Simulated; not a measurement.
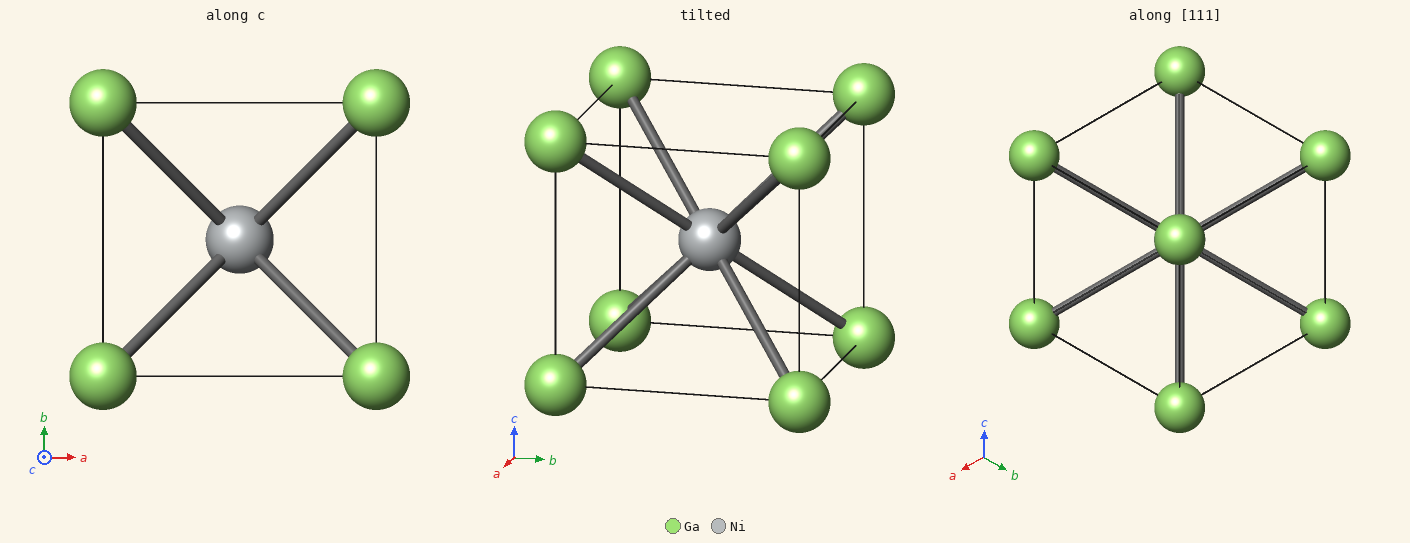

This ball-and-stick model is shown along the c axis, slightly off an axis and along [111]. The lines enclose the conventional unit cell; boundary atoms appear with their images. Cell: a = 2.878 Å, b = 2.878 Å, c = 2.878 Å, α = 90.00°, β = 90.00°, γ = 90.00°.

- Its composition is GaNi.
- The symmetry is that of Pm-3m (No. 221), on a primitive cubic lattice.
- Among the common structure types it is caesium chloride (CsCl, B2) type.
- Atoms per cell: 2 (1 Ga, 1 Ni).
- About every Ga there are eight Ni in a cubic arrangement at about 2.5 Å. Each Ni atom is coordinated by eight Ga in a cubic arrangement at about 2.5 Å.
- The bonds build a three-dimensional framework.

Provenance: a structure listed in the Materials Project. Earlier steps of the study may have refined or changed the cell and positions. The program was used for an electronic-structure calculation on it.

The PBEsol single point behind this (2 atoms in its input) took 2.3 s on one thread (processor not recorded). The program was a development build.
